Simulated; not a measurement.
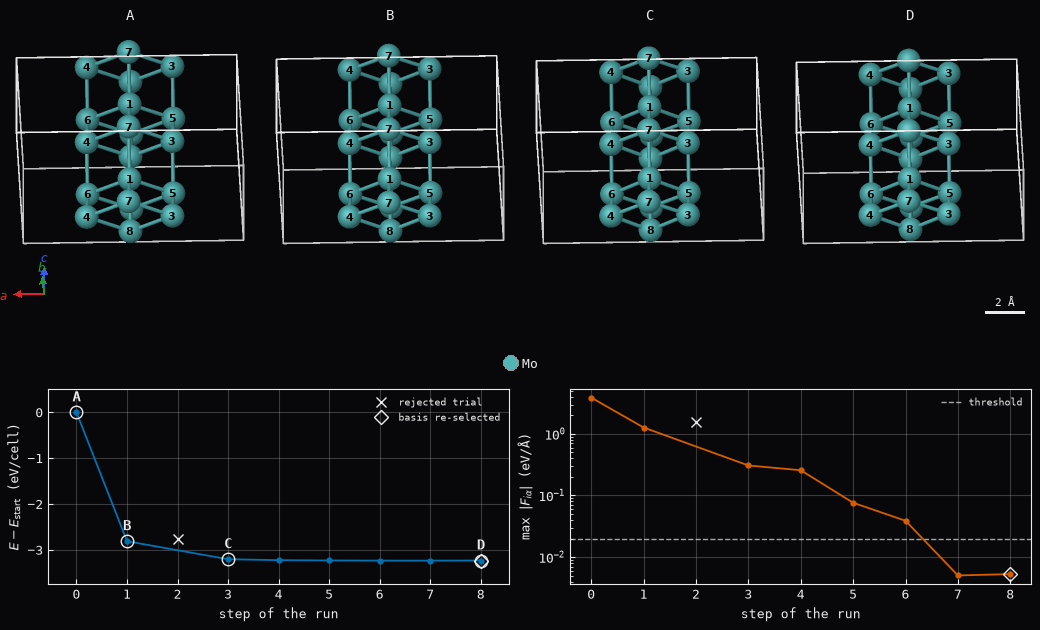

Frames of a relaxation of a wire of composition Mo, marked on the history of the run. A ball-and-stick model of the cell of the calculation, with the vacuum cut short, seen from a free direction.

Case: wire along [1 1 0], 8 atoms a period.

The calculation used DFT PBE, scalar-relativistic, plane waves, PAW.

Input
```yaml
crystal:
  lattice:
    - [13.5, 0.0, 0.0]
    - [0.0, 14.0, 0.0]
    - [0.0, 0.0, 4.4695390374]
  atoms:
    - { symbol: Mo, position: [0.5, 0.5564364529, 0.0] }
    - { symbol: Mo, position: [0.5, 0.3306906413, 0.0] }
    - { symbol: Mo, position: [0.3344615171, 0.5564364529, 0.5] }
    - { symbol: Mo, position: [0.6655384829, 0.5564364529, 0.5] }
    - { symbol: Mo, position: [0.3344615171, 0.4435635471, 0.0] }
    - { symbol: Mo, position: [0.6655384829, 0.4435635471, 0.0] }
    - { symbol: Mo, position: [0.5, 0.6693093587, 0.5] }
    - { symbol: Mo, position: [0.5, 0.4435635471, 0.5] }
basis:
  ecutwfc: 420
kpoints:
  mp_grid: { grid: [1, 1, 8] }
hamiltonian:
  xc: pbe
scf:
  occupations: { method: gaussian, width: 0.05 }
output:
  forces: true
  stress: true
  eigenvalues: true
  populations: true
  write_density: true
  write_potential: true
  elf: true
  volumetric_format: npy
relax:
  adjacent_minimum: "off"
  f_tol: 0.02
  max_steps: 45
  cell: { fix: [a, b, alpha, beta, gamma], stress_tol: 0.03 }
```

Run as
```bash
dft run input.yaml --threads 4 --pin off --max-ram 9216MiB --backend cpu --events-out ev --progress --plain --runs-dir out
```

**What happens along the run?**

Over 6 accepted moves (8 points after the start) the energy falls by 3.230 eV per cell of the calculation. Largest force component: 3.9 eV/Å at the start, 0.0053 eV/Å at the end. The line search rejected the trial step at point 2 of the run, counted from 0. At 1 point the geometry stayed and the basis and grid were re-selected for the new cell (energy shift of 2.1 meV per cell of the calculation at most each time). The largest moves relative to the structure's centre, 0.20 Å, are those of Mo3, Mo4, Mo5 and Mo6. Along the periodic axis the drawn cell goes c 4.470 → 4.200 Å (−6.0 %). Near-neighbour distances that change, for instance: Mo2–Mo5 2.737 → 2.485 Å, Mo1–Mo7 2.737 → 2.498 Å, Mo1–Mo3 3.160 → 2.928 Å, Mo1–Mo2 3.160 → 2.998 Å. Bond angles that change, for instance: Mo8–Mo1–Mo8 109.5° → 103.8°, Mo7–Mo1–Mo8 180.0° → 174.7°, Mo5–Mo1–Mo6 109.5° → 104.5°. Energy changes below include the shifts from bases selected anew. From step 0 to 1: Mo atoms move most (0.20 Å), energy −2.809 eV per cell of the calculation. From step 1 to 3: Mo atoms move most (0.08 Å), energy −0.393 eV per cell of the calculation. From step 3 to 8: Mo atoms move most (0.03 Å), energy −28.5 meV per cell of the calculation.

Limits of the set-up: the k-point mesh may be coarse for a cell with partly filled bands.

Cost: the PBE cell relaxation behind this (8 atoms in its input) took 55 s (wall time) on 4 threads of Arm Neoverse V2, with a peak memory of 1.6 GiB. The host was shared, and the program was a development build.
